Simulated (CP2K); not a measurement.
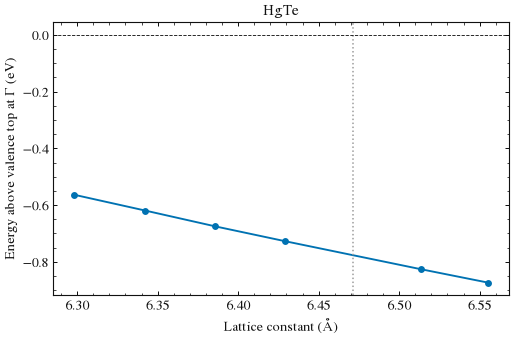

Lowest conduction level at Γ, counted from the valence-band top at Γ. A negative value at Γ means that the s-like level, then filled, lies under the p-like triplet: the bands are inverted and there is no gap. One run is left out (dotted line).

System: zincblende HgTe, space group F-43m, 2 atoms in the primitive cell. The cell is scaled uniformly. Level of theory: PBEsol, POTENTIAL_UZH Hg GTH-PBE-q12, Te GTH-PBE-q6; DZVP-MOLOPT-PBE-GTH basis, no spin polarisation, no spin-orbit coupling, 7×7×7 k mesh, Fermi-Dirac smearing of 0.05 eV; code CP2K.

| cell | Γ (eV) |
| --- | --- |
| a = 6.298 Å | −0.56 |
| a = 6.342 Å | −0.62 |
| a = 6.386 Å | −0.67 |
| a = 6.429 Å | −0.73 |
| a = 6.514 Å | −0.83 |
| a = 6.555 Å | −0.87 |

Question: Fill in the row for a = 6.472 Å.

Answer: A fit through the other points against the logarithm of the volume gives −0.78 eV at Γ (a straight line). The run itself gives −0.78 eV, within 0.01 eV of the estimate.

The potentials were made for another functional. The basis of atomic orbitals isn't converged, which shifts gaps and empty levels. Spin-orbit coupling is left out, which matters for Hg and Te.

Wall times with 2 atoms in the input: PBEsol single point (6 runs), 9.1 to 10 s each; PBEsol band structure, 14 s. They ran on 2 threads of Arm Neoverse V2. Launch command of the longest: `OMP_NUM_THREADS=2 cp2k.psmp -i hgte_bands.inp -o hgte_bands.out`. This isn't a like-for-like benchmark. The hosts were shared, so the times are rough.
